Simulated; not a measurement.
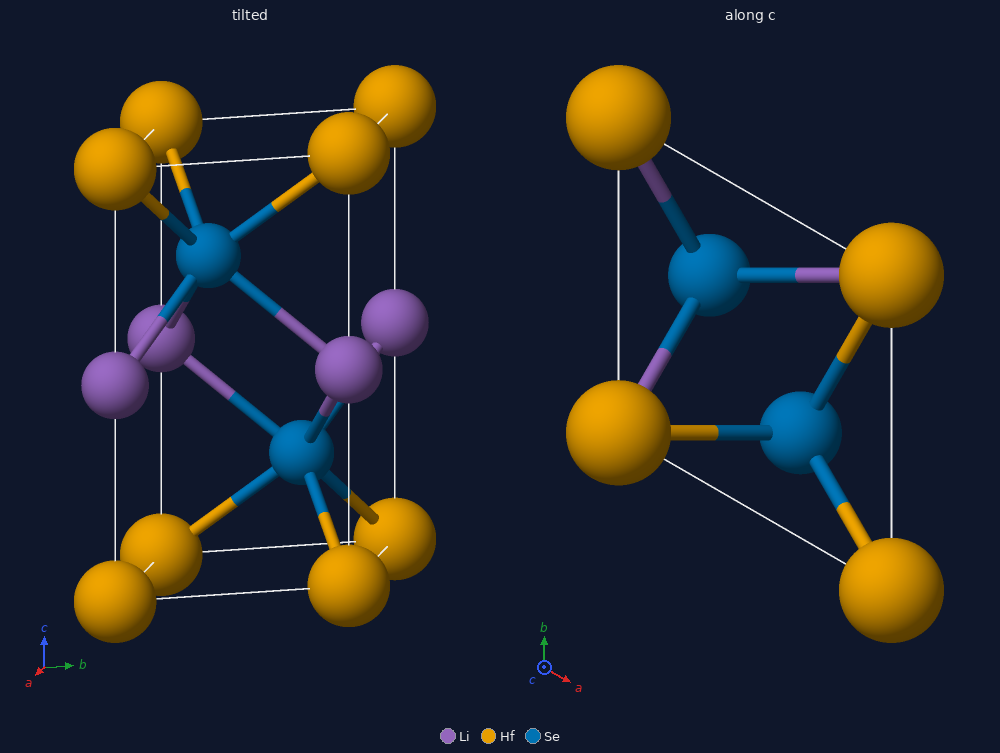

The image is a ball-and-stick drawing of a crystal, viewed slightly off an axis and along the c axis. One conventional unit cell is framed, with atoms on its boundary repeated.

The box has a = 4.045 Å, b = 4.045 Å, c = 7.203 Å, α = 90.00°, β = 90.00°, γ = 120.00°.

Sticks mark Hf–Se up to 3.71 Å, Li–Se up to 3.22 Å (cut-off distances).

Q: Find the formula by counting the atoms in the cell.

A: LiHfSe2. The cell holds 1 Li, 1 Hf, 2 Se, counting shared atoms by their share.

Q: Name the space group.

A: P-3m1 (No. 164), with Li on 1b, Hf on 1a and Se on 2d.

Q: What is the coordination of Se?

A: Each Se has three Li and three Hf in a distorted trigonal prismatic arrangement (about 3.0 Å to Li, 2.9 Å to Hf).

Q: What extended units do the bonds make?

A: With all bonds counted the structure is a three-dimensional framework. Leaving out the bonds to Li, what remains is HfSe2 layers parallel to (001).

Provenance: a structure listed in the Materials Project. Earlier steps of the study may have refined or changed the cell and positions. A calculation with the program used it as input.

At this level of theory the cell isn't at rest (stretched, at -12 GPa and force components up to 1.4 eV/Å), so its distances can differ from those at equilibrium, the more so the softer the solid.

The PBE single point behind this (4 atoms in its input) needed 11 s of wall time on one thread (processor not recorded). Launch command: `dft run input.yaml --threads 1 --pin off --max-ram 1331MiB --backend cpu --events-out ev --progress --plain --runs-dir out`. The program was a development build.
